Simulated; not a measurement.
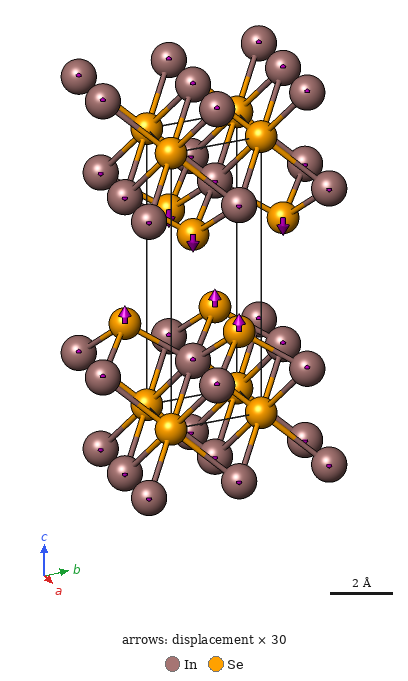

This is a relaxation of crystalline In2Se3 (set up in P-3m1). The starting structure is drawn; purple arrows show the displacements (the part carried along by the change of the cell is left out), 30 times their true length.

A ball-and-stick model of the cell of the calculation, reduced to other axes, seen slightly off an axis. Lengths and directions refer to the drawn axes.

Case: cell and atoms relaxed tightly for response.

These are results of DFT LDA, scalar-relativistic, plane waves, PAW, not measurements.

Input
```yaml
crystal:
  lattice:
    - [3.9159133066, 0.0009123942, -0.0033745164]
    - [1.9571654739, 3.3917275725, -0.0067257495]
    - [0.0078073947, 0.0134339791, 9.1849584288]
  atoms:
    - { symbol: In, position: [0.3333345352, 0.3333181558, 0.801523572] }
    - { symbol: In, position: [0.6666654648, 0.6666818442, 0.198476428] }
    - { symbol: Se, position: [0.0, 0.0, 0.0] }
    - { symbol: Se, position: [0.3333313615, 0.3333585826, 0.3437897498] }
    - { symbol: Se, position: [0.6666686385, 0.6666414174, 0.6562102502] }
basis:
  ecutwfc: 420
kpoints:
  mp_grid: { grid: [12, 12, 4] }
hamiltonian:
  xc: lda
scf:
  occupations: { method: fermi_dirac, width: 0.15 }
output:
  forces: true
  stress: true
  eigenvalues: true
relax:
  adjacent_minimum: "off"
  f_tol: 0.001
  max_steps: 60
  cell: { stress_tol: 0.01 }
```

Run as
```bash
dft run input.yaml --threads 4 --pin off --max-ram 12288MiB --backend cpu --events-out ev --progress --plain --runs-dir out
```

Question: Atoms of which element are displaced furthest, and by how much?

Answer: Selenium: up to 0.021 Å, against 0.005 Å for indium.

Question: Describe the change and its energy.

Answer: The largest moves relative to the cell, 0.021 Å, are those of Se4 and Se5. Se5 goes along −c. By element the largest moves are Se 0.021 Å, In 0.005 Å. Cell: a = b 3.916 → 3.918 Å (0.0 %), c 9.185 → 9.128 Å (−0.6 %). Volume −0.5 %. Near-neighbour distances that change, for instance: In1–Se5 2.625 → 2.630 Å. The space group stays P-3m1 (No. 164). After 4 accepted moves (6 points after the start) the energy has fallen by 0.2 meV per atom. The largest force component goes from 0.059 to 0.0001 eV/Å. Pressure: 0.04 GPa at the start and 0.00 GPa at the end. The line search rejected the trial step at point 1 of the run, counted from 0. The SCF was repeated once at an unchanged geometry on a basis and grid sized afresh for the cell, which shifted the energy by less than 0.05 meV per atom at most. Cost: 5 min on 4 threads of Intel(R) Xeon(R) Processor @ 2.50GHz (Skylake/Cascade Lake) (shared host), peak memory 1.4 GiB.

Limits of the set-up: layers or molecules are held without a dispersion correction, so any spacing between them is unreliable.
